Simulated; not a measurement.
System: ZrPt3, space group Pm-3m (No. 221), 4 atoms in the cell.

```
Zr Pt
1.0
     4.04664    0.00000    0.00000
     0.00000    4.04664    0.00000
     0.00000    0.00000    4.04664
Zr Pt
1 3
Direct
  0.00000 0.00000 0.00000
  0.00000 0.50000 0.50000
  0.50000 0.00000 0.50000
  0.50000 0.50000 0.00000
```

Computed with an electronic-structure code: DFT r2SCAN, scalar-relativistic, plane waves, PAW, no spin polarisation, 10×10×10 k mesh, Gaussian smearing of 0.1 eV.

What will the band structure look like? The path is Γ–X–M–Γ–R–X|R–M.

A metal: 3 bands cross the Fermi level along this path. Bands cross the Fermi level on every line of the path. At R the nearest levels lie 0.55 eV below and 1.22 eV above the Fermi level.

Spin-orbit coupling is left out, which matters for Pt.

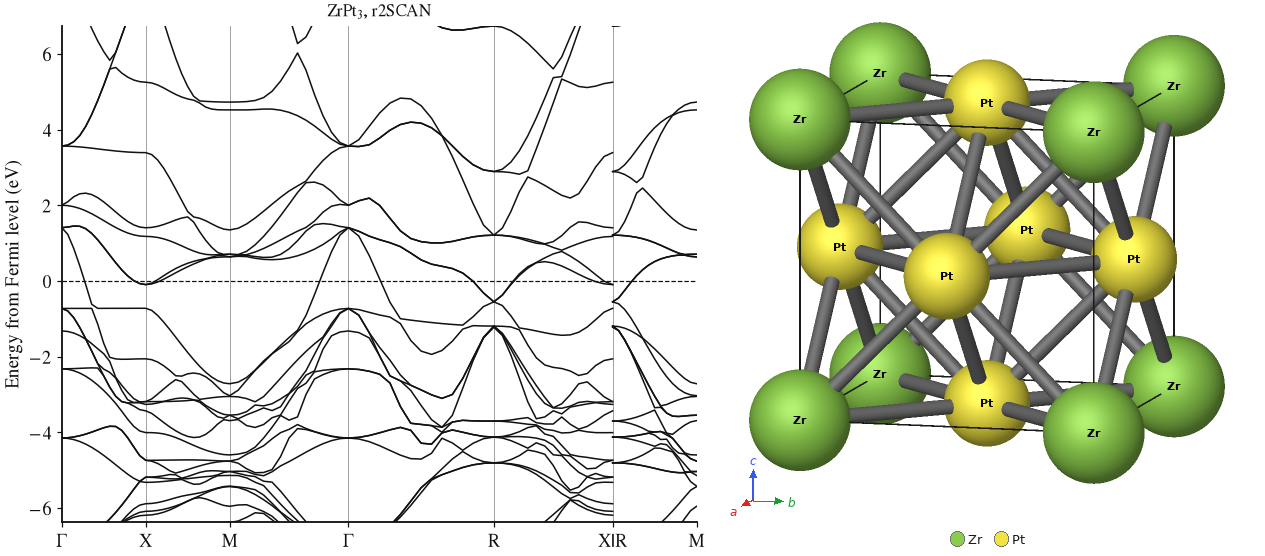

Band structure, beside the structure. Energies are counted from the Fermi level.

The r2SCAN single point behind this (4 atoms in its input) took 77 s (wall time) on one thread (processor not recorded). The command was `dft run input.yaml --threads 1 --pin off --max-ram 2560MiB --backend cpu --events-out ev --progress --plain --runs-dir out`. The program was a development build.
